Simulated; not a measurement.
## BaAg2S2: single-point calculation

System: BaAg2S2 (P-3m1, 5 atoms in the cell).
Method: DFT PBE, scalar-relativistic, plane waves, PAW, no spin polarisation.

The structure derives from an entry of the Crystallography Open Database. Figures and captions count atoms from 1; the log counts them from 0 in places.

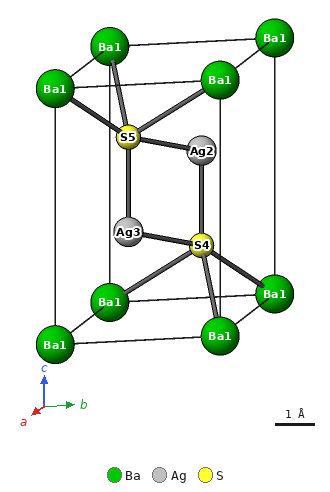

The structure (ball-and-stick view of the cell of the calculation, seen slightly off an axis; atoms are numbered from 1 in the order of the input).

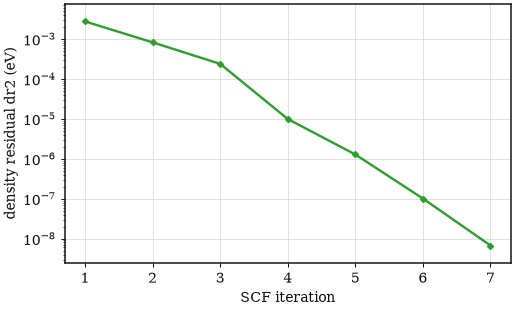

Convergence of the self-consistent field: density residual dr2 against the SCF iteration. The residual falls at every step.

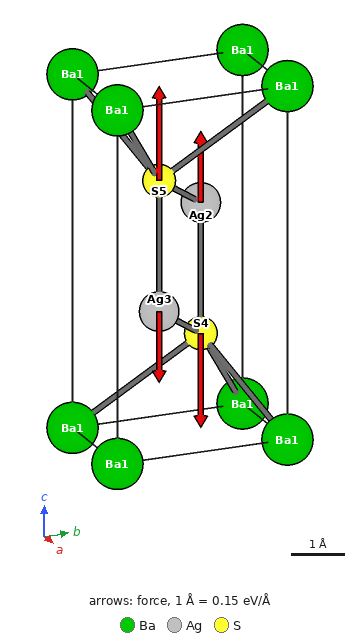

Forces on the atoms as red arrows (ball-and-stick view of the cell of the calculation, seen slightly off an axis; atoms are numbered from 1 in the order of the input). The largest act on S4, S5 (0.28 eV/Å); Ag2, Ag3 (0.21 eV/Å). The geometry is not a stationary point of this energy.

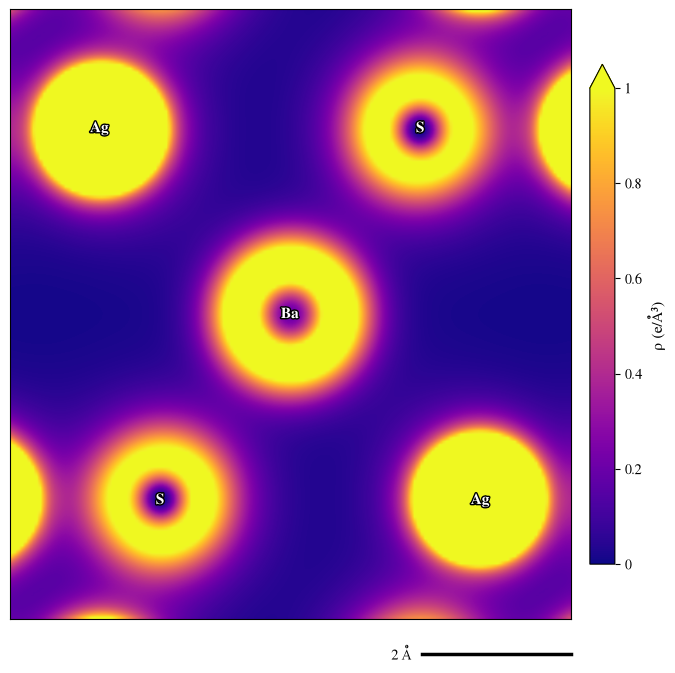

Valence pseudo-density on the (110) plane of the conventional cell. Atoms in the plane: Ba, Ag and S. Ba–S (3.06 Å): the density is about 0.19 e/Å³ at the midpoint. Away from the nuclei the density in this plane falls to 0.01 e/Å³ at its lowest. The plotted fields are those of the smooth pseudo-waves, so they aren't physical inside the PAW spheres.

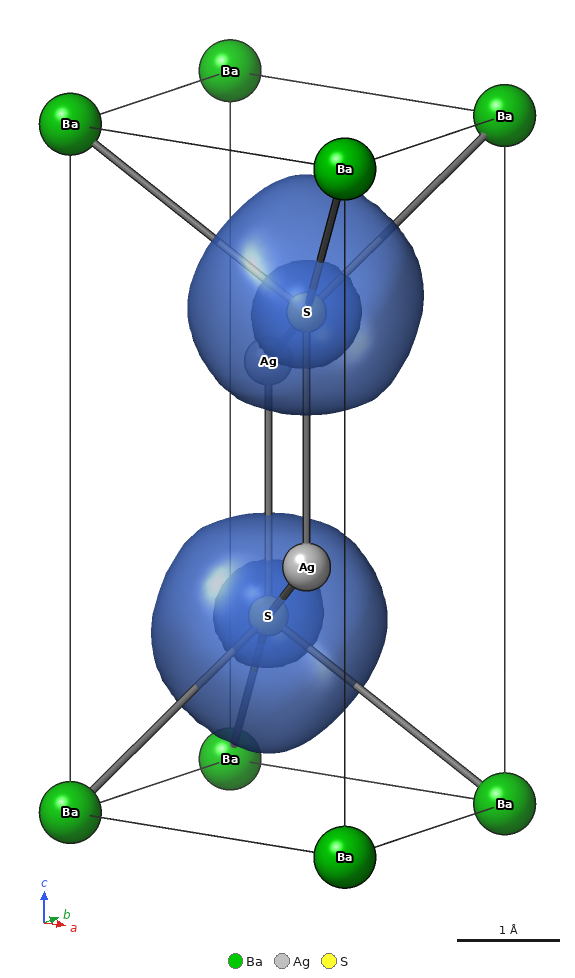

Isosurface of the ELF at 0.7 (blue), seen slightly off an axis. Only the valence region is drawn (cores and ρ < 0.01 e/Å³ removed). Sticks mark near contacts. The outline is the cell set on symmetry axes. Values along some short contacts: Ag–S (2.54 Å): the ELF peaks at about 0.85 in the valence shell of S, 0.8 Å from its nucleus, and drops to about 0.15 between the two atoms. Ba–S (3.06 Å): the ELF peaks at about 0.85 in the valence shell of S, 0.8 Å from its nucleus, and drops to about 0.15 between the two atoms, which marks two separate closed shells.

These pictures come from the run below.

**Input**
```yaml
crystal:
  lattice:
    - [4.3437799027, 0.0, 0.0]
    - [-2.1718899514, 3.7618237442, 0.0]
    - [0.0, 0.0, 6.8636066243]
  atoms:
    - { symbol: Ba, position: [0.0, 0.0, 0.0] }
    - { symbol: Ag, position: [0.3333333333, 0.6666666667, 0.6258758059] }
    - { symbol: Ag, position: [0.6666666667, 0.3333333333, 0.3741241941] }
    - { symbol: S, position: [0.3333333333, 0.6666666667, 0.255587244] }
    - { symbol: S, position: [0.6666666667, 0.3333333333, 0.744412756] }
basis:
  ecutwfc: 420
kpoints:
  mp_grid: { grid: [9, 9, 4] }
hamiltonian:
  xc: pbe
scf:
  occupations: { method: gaussian, width: 0.05 }
output:
  forces: true
  stress: true
  eigenvalues: true
  write_density: true
  write_potential: true
  elf: true
  volumetric_format: npy
```

Command:
```bash
dft run input.yaml --threads 1 --pin off --max-ram 2048MiB --backend cpu --events-out ev --progress --plain --runs-dir out
```

**What the program printed**
```
Engine: dft, aarch64-unknown-linux-gnu
Pseudopotentials: kind: paw
Pseudopotential: Ba, paw, valence charge 10, recommended cutoff 420 eV (normal), Ba.paw
Pseudopotential: Ag, paw, valence charge 19, recommended cutoff 420 eV (normal), Ag.paw
Pseudopotential: S, paw, valence charge 6, recommended cutoff 420 eV (normal), S.paw
Functional definition: PBE
  parameter kappa = 0.804
  parameter beta = 0.06672455060314922
  exchange = pbe_x(kappa = kappa, mu = beta*pi^2/3)
  correlation = pbe_c(beta = beta)
Crystal: 5 atoms, lattice volume = 112.155 Å³
Basis set: ecut = 420 eV, 2213 PW (Γ), exchange–correlation on 60×60×96 points (8 copies of the dense FFT grid, shifted against one another)
Bands: 36, of which v1, the nominal top of the filled ones, is band 30 counted from 1 (29 counted from 0)
Symmetry: 12 space group operations
Space group: P-3m1 (ITA 164), of the structure as read, at distance tolerance 4.8e-5 Å
k-points: 43 of 324
Non-local potential: Ba, projectors of the file, l = 0: 3, l = 1: 2, l = 2: 2, l = 3: 2
Non-local potential: Ag, projectors of the file, l = 0: 3, l = 1: 2, l = 2: 2, l = 3: 1
Non-local potential: S, projectors of the file, l = 0: 2, l = 1: 2, l = 2: 2
PAW form: soft (Blöchl's): semilocal exchange-correlation on the pseudo side does not see the compensation charge
PAW one-centre angular grid: Ba, 194 points (default); XC on 64 Gauss nodes
PAW one-centre angular grid: Ag, 590 points (default); XC on 64 Gauss nodes
PAW one-centre angular grid: S, 110 points (default); XC on 64 Gauss nodes
Initial density: superposition of atomic densities (neutral atoms: chi_scale 0, normalization atom), corrected by the library's trained network
Initial wavefunctions: pseudopotential atomic-orbital guess
Functional: x = pbe(κ = 0.804, μ = 0.2195149727645171), c = pbe(β = 0.06672455060314922)
SCF iter   1: F=—  HF=-22939.057881 eV  |F-HF|=—  |Δ(HF+E_count)|=         —  Δρ=1.23e-3  dr2=2.75e-3  ethr=1.77e-3  ⟨swp⟩=7.8  Hψ=7116  notcnv=0
preconditioner: auto → Resta (q_TF=auto, 2.458 Å⁻¹)  ε∞=6.8  [insulator: Δε(μ)=1.073 eV  Ē_g=9.403 eV  σ=0.050 eV  W_gap=1.00  n_scr=22 (ndim 8)  ℏωp=22.7 eV  f_vac=0.028  D(μ)=0.00/eV (n_scr^D=0)  ε∞_Penn≈6.8]
SCF iter   2: F=—  HF=-22939.057919 eV  |F-HF|=—  |Δ(HF+E_count)|=   3.79e-5  Δρ=7.53e-4  dr2=8.23e-4  ethr=4.58e-6  ⟨swp⟩=2.9  Hψ=3249  notcnv=0  defer=1
SCF iter   3: F=—  HF=-22939.057913 eV  |F-HF|=—  |Δ(HF+E_count)|=   5.48e-6  Δρ=4.05e-4  dr2=2.38e-4  ethr=1.37e-6  ⟨swp⟩=2.4  Hψ=2704  notcnv=0  defer=1
SCF iter   4: F=—  HF=-22939.057965 eV  |F-HF|=—  |Δ(HF+E_count)|=   5.20e-5  Δρ=1.04e-4  dr2=9.90e-6  ethr=3.97e-7  ⟨swp⟩=2.0  Hψ=2299  notcnv=0  defer=1
SCF iter   5: F=—  HF=-22939.057933 eV  |F-HF|=—  |Δ(HF+E_count)|=   3.28e-5  Δρ=3.59e-5  dr2=1.28e-6  ethr=1.65e-8  ⟨swp⟩=2.5  Hψ=2762  notcnv=0  defer=1
SCF iter   6: F=—  HF=-22939.057933 eV  |F-HF|=—  |Δ(HF+E_count)|=   7.25e-7  Δρ=9.73e-6  dr2=1.01e-7  ethr=2.14e-9  ⟨swp⟩=2.1  Hψ=2508  notcnv=0  defer=1
SCF iter   7: F=-22939.057933 eV  HF=-22939.057933 eV  |F-HF|=1.51e-9  |Δ(HF+E_count)|=   1.01e-7  Δρ=1.74e-6  dr2=6.72e-9  ethr=1.67e-10  ⟨swp⟩=12.9  Hψ=11895  notcnv=0
SCF 1 converged in 7 iterations: F = -22939.057933 eV  dr2 = 6.72e-9
  greatest PAW one-centre occupation: 1.000 electrons in one spin orbital (limit 2), on the Ag atom at site 2 (counted from 0), in its partial waves of l = 0
SCF converged after 7 iterations
Free energy (F): -22939.057933 eV
Harris-Foulkes:  -22939.057933 eV  (|F-HF|=1.51e-9)
Internal energy: -22939.057933 eV  (E = F + TS)
E sigma→0 (E₀):  -22939.057933 eV
Fermi energy:    10.730490 eV
--- Per-component energies (eV) ---
  E_band       = -674.751150
  E_kinetic    = 1443.580492
  E_local      = -7456.560196  (includes V_loc(G=0)·N_el)
  E_nonlocal   = 277.094744
  E_hartree    = 3358.425192
  E_xc         = -734.213685
  E_vxc        = -783.259801  (∫ρ·V_xc dr)
  E_paw        = -14233.221625  (= ΣΔE_a)
  E_vpaw       = -872.462189  (= ΣTr[D̂ρ^β])
  E_aug_tail   = 0.000619  (compensation charges beyond the density's cutoff)
  E_ewald      = -5594.163474
  E_smearing   = -0.000000  (= −TS)
  E_closure    = 0.000000  (closes the sum)
  Σ components = -22939.057933   (vs F -22939.057933, Δ=0.00e0)
--- Forces (eV/Å), atoms counted from 1 ---
  atom   1  Ba     0.00000000    -0.00000000     0.00000000
  atom   2  Ag    -0.00000000     0.00000000     0.21016203
  atom   3  Ag     0.00000000    -0.00000000    -0.21016203
  atom   4  S     -0.00000000     0.00000000    -0.27777266
  atom   5  S      0.00000000    -0.00000000     0.27777266
  max |Σ_I F_I| component: 3.59e-17 eV/Å
--- Stress (GPa, compression-positive) ---
        4.396598       0.000000       0.000000
        0.000000       4.396598      -0.000000
        0.000000      -0.000000       7.747387
  P = ⅓ Tr σ = 5.5135 GPa (55.135 kbar)
--- Band table (eV; the first three rows and the last of 43) ---
  k-point 0: bands = ["-80.6792", "-80.6753", "-44.2226", "-44.2044", "-44.1798", "-44.1798", "-44.1599", "-44.1599", "-16.3439", "-3.0314", "-2.2977", "-1.4691", "-1.4691", "-0.4334", "5.4790", "5.4790", "5.6683", "5.6683", "5.7992", "5.8724", "6.5099", "6.5099", "7.0064", "7.3709", "7.3709", "9.2418", "9.2418", "10.0901", "10.1902", "10.1902", "11.2692", "12.8865", "13.7318", "13.9960", "13.9960", "15.0847"]
  k-point 1: bands = ["-80.6792", "-80.6753", "-44.2226", "-44.2044", "-44.1798", "-44.1798", "-44.1599", "-44.1599", "-16.3438", "-3.1230", "-2.1459", "-1.4693", "-1.4693", "-0.4884", "5.3758", "5.4069", "5.4069", "5.7447", "5.7447", "6.3232", "6.5518", "6.5518", "6.9907", "7.3365", "7.3365", "9.3221", "9.3221", "9.8258", "10.0049", "10.0049", "11.8956", "12.7406", "13.8755", "14.0608", "14.0608", "15.3157"]
  k-point 2: bands = ["-80.6792", "-80.6753", "-44.2226", "-44.2044", "-44.1798", "-44.1798", "-44.1599", "-44.1599", "-16.3438", "-3.1941", "-2.0073", "-1.4695", "-1.4695", "-0.5507", "5.1973", "5.3580", "5.3580", "5.7995", "5.7995", "6.5092", "6.5939", "6.5939", "6.9959", "7.3008", "7.3008", "9.4768", "9.4768", "9.6766", "9.7529", "9.7529", "12.2923", "12.8288", "14.0534", "14.0534", "14.2484", "15.0533"]
  k-point 42: bands = ["-80.6773", "-80.6773", "-44.2169", "-44.2169", "-44.1829", "-44.1668", "-44.1668", "-44.1574", "-16.2819", "-2.7283", "-2.7283", "-1.7563", "-1.0200", "-1.0200", "5.7690", "5.8115", "5.8115", "6.0513", "6.0513", "6.3341", "6.3901", "7.1515", "7.1516", "7.1516", "7.4176", "7.4176", "7.5455", "8.9502", "8.9502", "9.2858", "13.8967", "13.8967", "14.8139", "15.0568", "15.0568", "15.3952"]
```

**Summary**

- outcome: converged
- space group (tolerance 0.01 Å): P-3m1 (164)
- electrons treated: 60
- free energy: −22939.0579 eV
- Fermi energy: 10.730 eV
- gap on the k-point mesh: 1.08 eV
- pressure: 5.51 GPa
- largest force (length of the vector): 0.278 eV/Å
- hardware: 1 thread of Arm Neoverse V1, 24 GiB of memory available, shared host
- wall time: 14 s
- peak memory: 0.43 GiB
